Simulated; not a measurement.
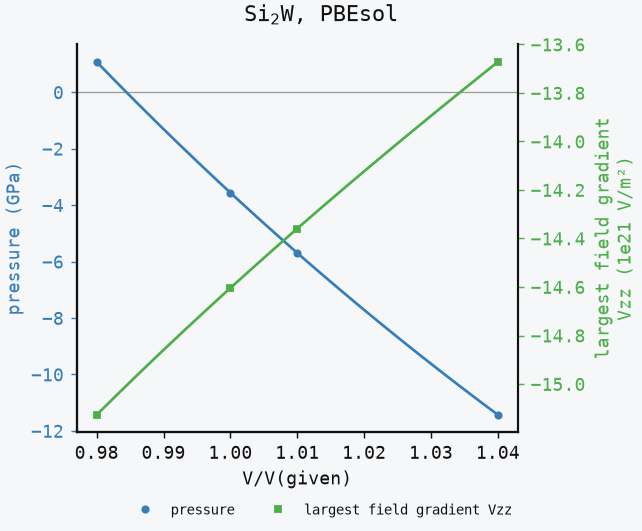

The plot gives the computed pressure and largest field gradient Vzz against V/V(given) for Si₂W, space group I4/mmm (No. 139).

Cell as given: a = 4.548 Å, b = 4.548 Å, c = 4.548 Å, α = 138.64°, β = 138.64°, γ = 59.92°; 3 atoms.

How it was computed, with an electronic-structure code: periodic Kohn-Sham DFT of a crystal at fixed atoms, scaled to the stated factor times the given cell; pressure positive in compression. Level: PBEsol.

method all-electron PAW; relativity scalar; k mesh 18×18×18; occupations Fermi–Dirac; smearing width 0.03 eV; nucleus Gaussian.

V(given) is 13.55 Å³/atom.

What does the pressure do across the range?

It falls from 1.1 GPa at V/V(given) 0.98 to −11.4 GPa at 1.04, and changes sign near 0.98.

How does the largest field gradient Vzz vary with V/V(given)?

It rises from −15.127 1e21 V/m² at V/V(given) 0.98 to −13.672 1e21 V/m² at 1.04.

Caveats: field gradient without spin-orbit coupling on heavy atoms; no gap: field gradients move with the k mesh; no spin-orbit coupling on heavy atoms; the atomic fractions, and in a volume scan the shape, are frozen while scaling, which makes layered, chain and framework solids too stiff.

Time and hardware: 4 timed runs behind this (inputs of 3 atoms) took 57 to 75 s of wall time each, on one thread of Intel Xeon Platinum 8259CL (Skylake/Cascade Lake). Launch command: `dft run input.yaml --threads 1 --pin off --max-ram 4096MiB --backend cpu --events-out ev --progress --plain --runs-dir out`. The hosts were shared, and the program was a development build.
